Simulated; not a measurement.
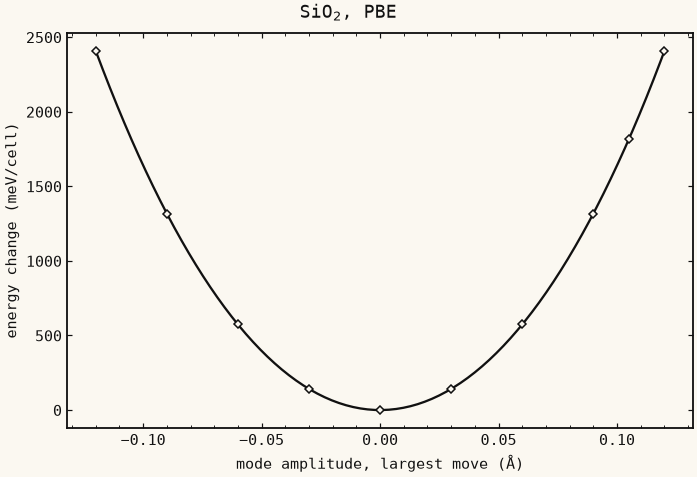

The picture above shows the energy change against mode amplitude for SiO₂, space group P3_121 (No. 152).

The given structure:
```
CELL_PARAMETERS angstrom
5.02014 0.00000 0.00000
-2.51007 4.34757 0.00000
0.00000 0.00000 5.50896
ATOMIC_POSITIONS crystal
Si 0.47651 0.00000 0.33333
Si 0.00000 0.47651 0.66667
Si 0.52349 0.52349 0.00000
O 0.41446 0.25578 0.20544
O 0.74422 0.15869 0.53877
O 0.84131 0.58554 0.87211
O 0.25578 0.41446 0.79456
O 0.15869 0.74422 0.46123
O 0.58554 0.84131 0.12789
```

Displacement pattern for amplitude 1 (x, y, z for each atom, in the order of the cell):
| atom | x | y | z |
| --- | --- | --- | --- |
| Si1 | 0.27 | 0.30 | 0.06 |
| Si2 | 0.50 | 0.30 | −0.12 |
| Si3 | 0.38 | 0.10 | 0.06 |
| O4 | 0.07 | 0.04 | 0.01 |
| O5 | −0.40 | −0.64 | −0.62 |
| O6 | −0.76 | 0.11 | 0.61 |
| O7 | −0.74 | −0.02 | −0.60 |
| O8 | −0.29 | −0.73 | 0.62 |
| O9 | 0.09 | 0.01 | −0.02 |

Calculation: a normal mode of the cell frozen into a crystal at growing amplitude, by plane-wave density functional theory with PAW datasets, free energies less that of the undisturbed cell; scalar-relativistic. Level: PBE, no spin polarisation.

wave cutoff 420 eV; k mesh 6×6×4; occupations Gaussian; smearing width 0.05 eV; k shift (0, 0, 0) (mesh steps); start relaxed.

Is the given structure stable along this path?

Answer. Yes: the energy rises on both sides of the starting structure, which is therefore a minimum along this path.

What does the calculation give for the harmonic force constant k (E = k x²/2 near the start)?

Answer. 314 eV/Å².

The computed values:

```json
{"mode amplitude, largest move (Å)": "-0.120", "energy change (meV/cell)": "2408.1"}
{"mode amplitude, largest move (Å)": "-0.090", "energy change (meV/cell)": "1317.7"}
{"mode amplitude, largest move (Å)": "-0.060", "energy change (meV/cell)": "574.0"}
{"mode amplitude, largest move (Å)": "-0.030", "energy change (meV/cell)": "141.8"}
{"mode amplitude, largest move (Å)": "0.000", "energy change (meV/cell)": "0.0"}
{"mode amplitude, largest move (Å)": "0.030", "energy change (meV/cell)": "141.7"}
{"mode amplitude, largest move (Å)": "0.060", "energy change (meV/cell)": "573.8"}
{"mode amplitude, largest move (Å)": "0.090", "energy change (meV/cell)": "1317.2"}
{"mode amplitude, largest move (Å)": "0.105", "energy change (meV/cell)": "1815.9"}
{"mode amplitude, largest move (Å)": "0.120", "energy change (meV/cell)": "2406.7"}
```

Cost: 10 of the runs behind this (PBE single point; inputs of 9 atoms) took 7.6 to 21 s of wall time each (median 15 s), on 2 threads of Arm Neoverse V1 or Intel Xeon at 2.5 GHz (Skylake/Cascade Lake). Launch command: `dft run input.yaml --threads 2 --pin off --max-ram 5120MiB --backend cpu --events-out ev --progress --plain --runs-dir out`. The hosts were shared with other jobs. The program was a development build.
